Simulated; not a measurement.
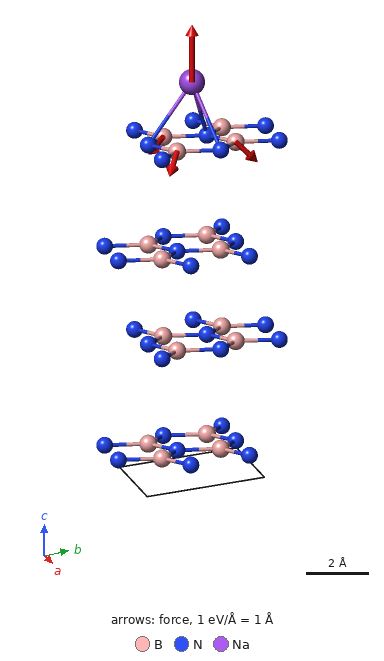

Starting geometry of a slab of composition NaB16N16 (cut from the P6_3/mmc phase) with the computed forces as red arrows. Style: ball-and-stick. Shown: the cell of the calculation, outlined in the plane, without the vacuum (origin shifted), slightly off an axis.

Case: Na put at a hollow N-B site. The slab is the (0 0 1) face of BN with Na on it. 16 atoms are held fixed.

Theory: DFT PBE+D3(BJ), scalar-relativistic, plane waves, PAW. (plane-wave cutoff 420 eV; k-point mesh 6 × 6 × 1; occupations gaussian; smearing width 0.05 eV; collinear spin; dipole correction; atoms relaxed in a fixed cell; force threshold 0.03 eV/Å; at most 70 steps)

What follows when this structure is relaxed?

Answer. It isn't relaxed: the largest force vector, on the Na atom, is 1.92 eV/Å. The final displacements follow the starting forces only in part (cosine between the two patterns 0.73). The energy falls by 1.160 eV per cell of the calculation in 10 geometry steps. Largest force component: 1.9 eV/Å at the start, 0.018 eV/Å at the end. The Na atom moves most: 1.57 Å along the normal (+c). Largest moves by element: Na 1.57 Å, B 0.01 Å, N 0.01 Å. The cell doesn't change. Near-neighbour distances that change, for instance: N–Na 2.501 → 3.883 Å. Near contacts open, among them: N–Na (2.50 → 3.88 Å). The program noted that the starting moments weren't kept. Cost: 4.5 min on 4 threads of Intel(R) Xeon(R) 6975P-C (Granite Rapids), with other jobs on the host, peak memory 2 GiB.

Limits of the set-up: the periodic images lie only 5.0 Å apart, so the values are limited by the cell's size.
